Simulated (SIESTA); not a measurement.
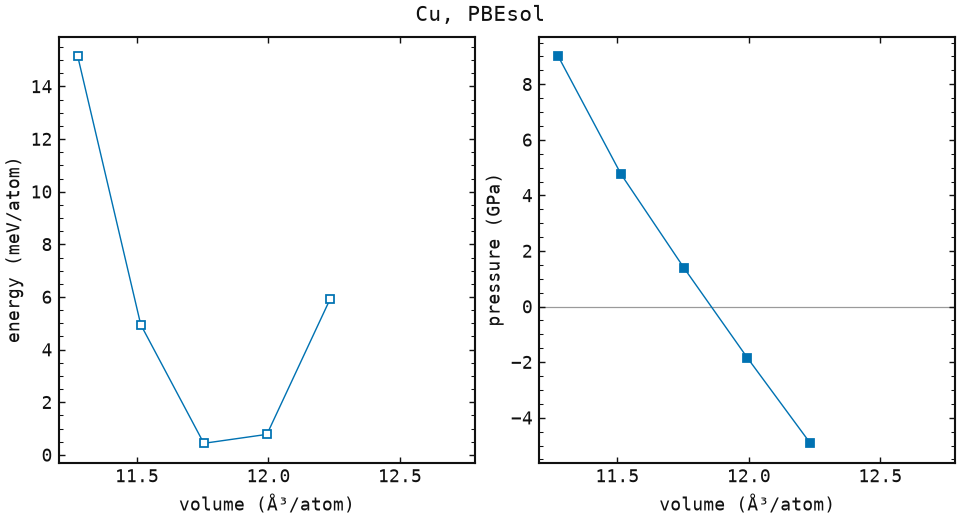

Plotted: energy and pressure against volume for Cu, space group Cmcm (No. 63).

Starting cell:
```cif
data_structure
_symmetry_space_group_name_H-M 'P 1'
_symmetry_Int_Tables_number 1
_cell_length_a 4.1589
_cell_length_b 4.1589
_cell_length_c 2.4755
_cell_angle_alpha 90.000
_cell_angle_beta 90.000
_cell_angle_gamma 145.927
_cell_volume 23.99
loop_
_atom_site_label
_atom_site_type_symbol
_atom_site_fract_x
_atom_site_fract_y
_atom_site_fract_z
_atom_site_occupancy
Cu1 Cu 0.86613 0.13387 0.75000 1
Cu2 Cu 0.13387 0.86613 0.25000 1
```

Calculation (SIESTA 5.4.2): DFT in numerical atomic orbitals with pseudopotentials, no spin polarisation; energies at scaled volumes of the given cell, shape and fractions fixed, counted from the fit's minimum, third-order Birch-Murnaghan fit. Level: PBEsol.

k mesh 11×11×11; occupations Fermi–Dirac; smearing width 0.05 eV; potentials PseudoDojo 0.4 standard, converted to PSML, two zetas on semicore shells; program settings basis DZP, mesh cutoff 800 Ry.

The points at volume 12.47 Å³/atom and 12.71 Å³/atom are left out of the plot. What values does the calculation give there?

| volume (Å³/atom) | energy (meV/atom) | pressure (GPa) |
| --- | --- | --- |
| 12.47 | 15.17 | −7.33 |
| 12.71 | 27.79 | −9.47 |

Keep in mind: mulliken charges mean little with such far-reaching orbitals; short basis over semicore shells; the atomic fractions, and in a volume scan the shape, are frozen while scaling, which makes layered, chain and framework solids too stiff.

Timing: the PBEsol equation of state behind this (2 atoms in its input) took 11 min of wall time on one thread of Arm Neoverse V2. The host was shared with other jobs.
